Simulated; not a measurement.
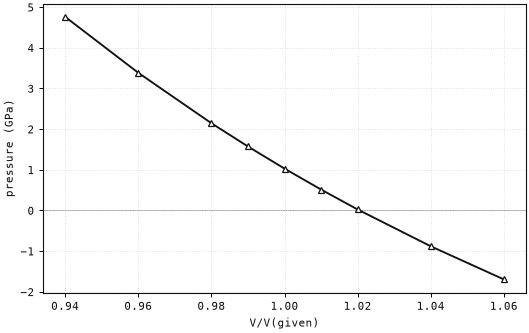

The plot gives the computed pressure against V/V(given) for SnSe, space group Fm-3m (No. 225).

Cell as given: a = 4.257 Å, b = 4.257 Å, c = 4.257 Å, α = 60.00°, β = 60.00°, γ = 60.00°; 2 atoms.

Method: periodic Kohn-Sham DFT of a crystal at fixed atoms, scaled to the stated factor times the given cell; pressure positive in compression. Level: PBE.

method frozen-core PAW; relativity scalar; k mesh 9×9×9; occupations Fermi–Dirac; smearing width 0.02 eV; wave cutoff 420 eV; PAW set soft_2.

V(given) is 27.27 Å³/atom.

The numbers behind the figure:

```csv
V/V(given),pressure (GPa)
0.94,4.762
0.96,3.386
0.98,2.146
0.99,1.574
1.00,1.030
1.01,0.515
1.02,0.025
1.04,-0.880
1.06,-1.695
```

Caveats: small gap, it may come from the mesh.

Timing: 9 timed runs behind this (inputs of 2 atoms) took 2.9 to 12 s of wall time each (median 3 s), on one thread of Intel Xeon Platinum 8488C (Sapphire Rapids). The hosts were shared, and the program was a development build.
